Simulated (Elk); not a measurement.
# TiAl: 7 runs along one coordinate

System: TiAl (P4/mmm, 2 atoms in the cell).
Method: Kohn-Sham DFT of a periodic cell, LDA, APW+lo converged, no spin polarisation (Elk 11.2.3 (patched build)).

The 7 runs differ only in the geometry, by an even scaling of the cell at fixed fractional positions. The structure derives from an entry of the Crystallography Open Database.

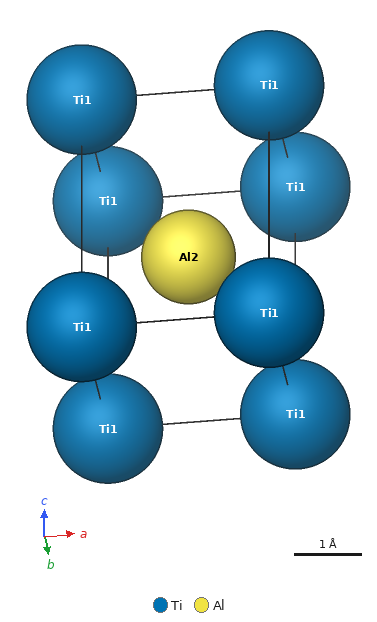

Figure 1. The structure of run 4 (spheres-only view of the cell of the calculation, seen at an oblique angle; atoms are numbered from 1 in the order of the input). An atom can appear more than once, as a periodic image.

**Input of run 4**
```
tasks
  0

xctype
  3

rgkmax
  10.0

gmaxvr
  20.0

lmaxapw
  10

lmaxo
  10

nrmtscf
  1.5

nxlo
  2

lorbcnd
  .true.

nempty
  8

epspot
  1e-06

epsengy
  1e-05

maxscl
  120

stype
  3

swidth
  0.001837466

tforce
  .true.

sppath
  './'

avec
  5.36171993340 0.00000000000 0.00000000000
  0.00000000000 5.36171993340 0.00000000000
  0.00000000000 0.00000000000 7.67058731247

atoms
  2
  'Ti.in'
  1
  0.0000000000 0.0000000000 0.0000000000   0.000 0.000 0.000
  'Al.in'
  1
  0.5000000000 0.5000000000 0.5000000000   0.000 0.000 0.000

ngridk
  9 9 7
```

Command:
```bash
OMP_NUM_THREADS=2 elk
```

Lattice vectors (Å) and fractional positions of run 4:
```
   2.837300    0.000000    0.000000
   0.000000    2.837300    0.000000
   0.000000    0.000000    4.059100
Ti  0.000000  0.000000  0.000000
Al  0.500000  0.500000  0.500000
```

Run 3 has the same physical settings and fractional positions; its lattice vectors (Å) are:
```
   2.818257    0.000000    0.000000
   0.000000    2.818257    0.000000
   0.000000    0.000000    4.031857
```

**Results, with one run withheld**

| run | volume per atom (Å³) | free energy per atom, from the lowest run given (meV) |
| --- | --- | --- |
| 1 | 15.358 | 0.00 |
| 2 | 15.685 | 3.48 |
| 3 | 16.012 | ? |
| 4 | 16.338 | 24.72 |
| 5 | 16.665 | 41.53 |
| 6 | 16.992 | 61.94 |
| 7 | 17.319 | 85.57 |

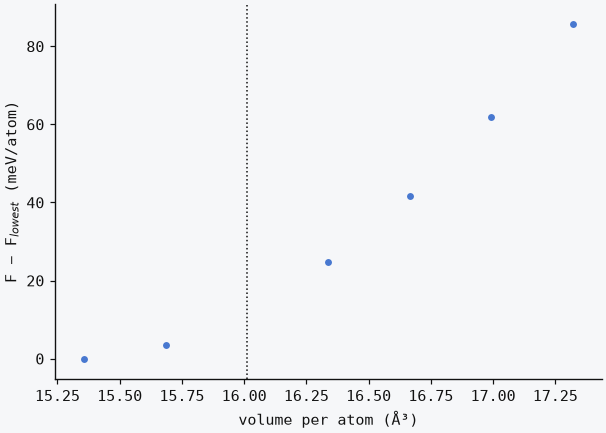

Figure 2. Free energy per atom of the runs given; the dotted line marks run 3.

What should run 3 give?

A cubic polynomial in V^(−2/3) (the Birch–Murnaghan form), fitted to the 6 runs given, misses them by at most 0.01 meV per atom. With x = V^(−2/3) − 0.15512 Å⁻², it reads F = 26.1 − 7389.8 x + 5.214e+05 x² + 50248 x³ (meV per atom). At run 3 it gives 11.91 meV per atom, and the run itself gives 11.90. The fit has no minimum inside this range.

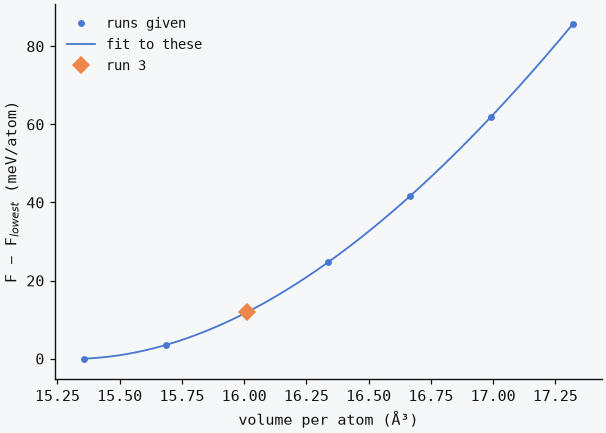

Figure 3. The fit and the withheld run.

**End of the output (run 3)**
```
[...]

Charges :
 core                        :    14.00000000
 valence                     :    21.00000000
 interstitial                :    3.249961578
 muffin-tins (core leakage)
  species : 1 (Ti)
   atom 1                    :    20.42812775     ( -0.7573382792E-06)
  species : 2 (Al)
   atom 1                    :    11.32191067     (  0.5087521518E-03)
 total in muffin-tins        :    31.75003842
 total calculated charge     :    34.99949085
 total charge                :    35.00000000
 error                       :   0.5091535502E-03

┌──────────────────────────────┐
│ Self-consistent loop stopped │
└──────────────────────────────┘

Warning : core states of species 2 leak from the muffin-tin :   0.5087521518E-03

Wrote STATE.OUT

Forces :
 species :    1 (Ti)
  atom :    1
   Hellmann-Feynman          :     0.00000000    0.00000000    0.00000000
   IBS                       :    -0.00000000   -0.00000000    0.00000000
   total force               :     0.00000000    0.00000000    0.00000000
   total magnitude           :     0.00000000
 species :    2 (Al)
  atom :    1
   Hellmann-Feynman          :     0.00000000    0.00000000    0.00000000
   IBS                       :     0.00000000   -0.00000000    0.00000000
   total force               :     0.00000000    0.00000000    0.00000000
   total magnitude           :     0.00000000
```

The program warns: core states of species 2 leak from the muffin-tin.

Run times: 7 timed runs behind this (LDA equation of state; inputs of 2 atoms) took 71 to 82 s of wall time each (median 79 s), on 2 threads of Arm Neoverse V1. The hosts were shared with other jobs.
